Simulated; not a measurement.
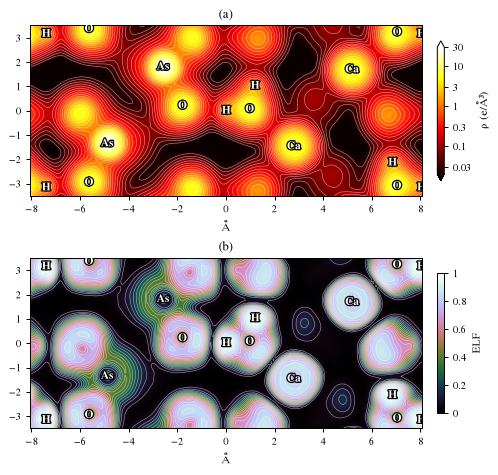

The picture shows: CaAsH5O6. (a) valence charge density (pseudo); (b) electron localisation function on the (101̄) plane of the conventional cell.

Space group Cc; a cell that goes back to a database of computed crystals (as listed there, or changed since), not necessarily the ambient phase; not relaxed (largest force 1.1 eV/Å); computed pressure about −5 GPa in this cell.

These are results of an electronic-structure code, DFT, r2SCAN, plane-wave PAW, default files, scalar-relativistic, not measurements.

In a PAW calculation such maps are meaningful between the atoms, not at the nuclei.

The calculation's input:

```
crystal:
  lattice:
    - [3.353807, -7.718446, 0.0]
    - [3.353807, 7.718446, 0.0]
    - [-3.125756, 0.0, 5.201326]
  atoms:
    - { symbol: Ca, position: [0.835813, 0.180626, 0.746997] }
    - { symbol: Ca, position: [0.180626, 0.835813, 0.246997] }
    - { symbol: H, position: [0.630433, 0.964769, 0.148359] }
    - { symbol: H, position: [0.964769, 0.630433, 0.648359] }
    - { symbol: H, position: [0.244722, 0.265236, 0.095809] }
    - { symbol: H, position: [0.265236, 0.244722, 0.595809] }
    - { symbol: H, position: [0.157245, 0.328939, 0.26689] }
    - { symbol: H, position: [0.328939, 0.157245, 0.76689] }
    - { symbol: H, position: [0.785563, 0.765362, 0.517211] }
    - { symbol: H, position: [0.765362, 0.785563, 0.017211] }
    - { symbol: H, position: [0.544236, 0.678109, 0.358833] }
    - { symbol: H, position: [0.678109, 0.544236, 0.858833] }
    - { symbol: As, position: [0.312036, 0.663124, 0.730546] }
    - { symbol: As, position: [0.663124, 0.312036, 0.230546] }
    - { symbol: O, position: [0.713798, 0.821262, 0.503945] }
    - { symbol: O, position: [0.327405, 0.178083, 0.610351] }
    - { symbol: O, position: [0.178083, 0.327405, 0.110351] }
    - { symbol: O, position: [0.821262, 0.713798, 0.003945] }
    - { symbol: O, position: [0.609693, 0.860475, 0.996676] }
    - { symbol: O, position: [0.860475, 0.609693, 0.496676] }
    - { symbol: O, position: [0.3805, 0.823579, 0.565765] }
    - { symbol: O, position: [0.823579, 0.3805, 0.065765] }
    - { symbol: O, position: [0.172927, 0.374475, 0.571747] }
    - { symbol: O, position: [0.374475, 0.172927, 0.071747] }
    - { symbol: O, position: [0.124734, 0.625854, 0.848471] }
    - { symbol: O, position: [0.625854, 0.124734, 0.348471] }
kpoints:
  mp_grid: { grid: [5, 5, 5] }
scf:
  occupations: { method: fermi_dirac, width: 0.02 }
hamiltonian:
  xc: r2scan
  pseudopotentials: { kind: paw }
output:
  forces: true
  stress: true
  populations: true
  efg:
    quadrupole_moments_barn: { Ca: -0.0408, H: 0.00285783, As: 0.311, O: -0.02558 }
    contact_densities: true
  write_density: true
  write_potential: true
  elf: true
  volumetric_format: npy
```

Command:

```sh
dft run input.yaml --threads 1 --pin off --max-ram 2560MiB --backend cpu --events-out ev --progress --plain --runs-dir out
```

Below, planes, directions and counts refer to the conventional cell (a = 6.71 Å, b = 15.44 Å, c = 6.07 Å, α = 90.00°, β = 121.00°, γ = 90.00°).

**Read the bonding off the picture.**

- The section cuts through Ca, H, As and O sites.
- Atoms just off the plane (H, 0.5 Å away and O, 0.3 Å away) can leave unmarked features too.
- O–H (0.99 Å): ρ at the midpoint is about 3.7 e/Å³; the ELF climbs to about 1 towards the hydrogen, as it does in any bond to H (an ordinary covalent bond to hydrogen).
- Ca–O (2.38 Å): ρ at the midpoint is about 0.23 e/Å³; the ELF is about 0.05 at the midpoint: a largely ionic contact.
- As–O (1.79 Å): ρ at the midpoint is about 1.1 e/Å³; the ELF peaks at about 0.80 between the atoms; a polar covalent bond.
- Between the atoms the lowest density in this plane is 0.007 e/Å³.
- The features right at Ca lie inside the PAW spheres, where the map follows smoothed inner orbitals and isn't to be read closely.

**Metal or insulator at this level of theory?**

It is gapped, with a Kohn–Sham gap of 4.7 eV at the computed k-points (the band edges may lie off the mesh, which would make the gap smaller).

The run behind this (26 atoms in its input) needed 6.7 min of wall time on one thread of Arm Neoverse V1. The host was shared, so the time is rough. The program was a development build.
